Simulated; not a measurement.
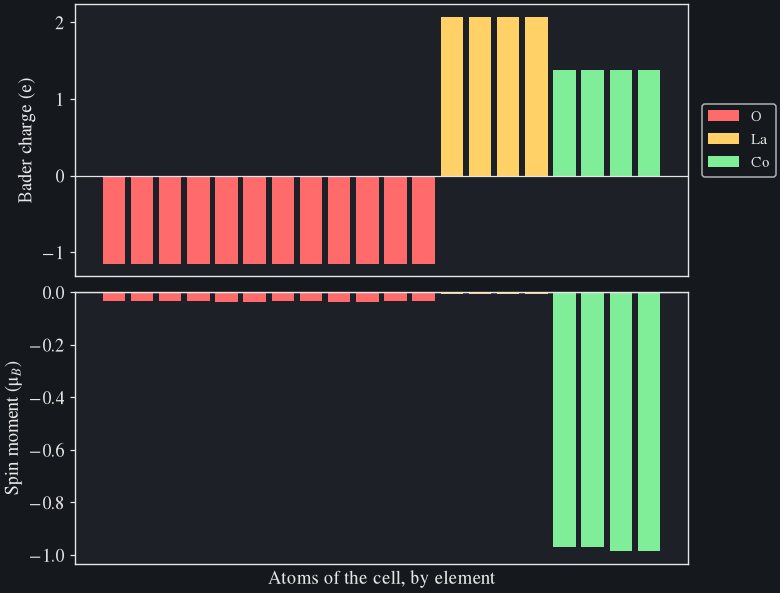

Bader charges of the atoms (positive: electrons lost), with their spin moments below.

Calculation on LaCoO₃, space group C2/c, 20 atoms in the cell, a database entry, rescaled.

Method: DFT with PBE, PAW plane waves, spin-polarised, 4×4×3 k mesh.

What are the charges by element?

Answer. The Bader charges are La +2.07 e, Co +1.38 e and O −1.15 e. Summed over the cell, La gives up most (8.3 e) and O takes most (13.8 e).

Which atoms carry the moments, and how are they ordered?

Answer. The largest moments sit on Co, up to 1.0 μB, all parallel; the cell's net moment is 4.4 μB.

The atoms aren't at rest in this cell (largest force 0.6 eV/Å), so the relaxed material can differ. Some starting moments didn't survive the run. The cell is at 8 GPa in this functional.

The run behind this (20 atoms in its input) took 57 s of wall time on 4 threads (processor not recorded). The program was a development build.
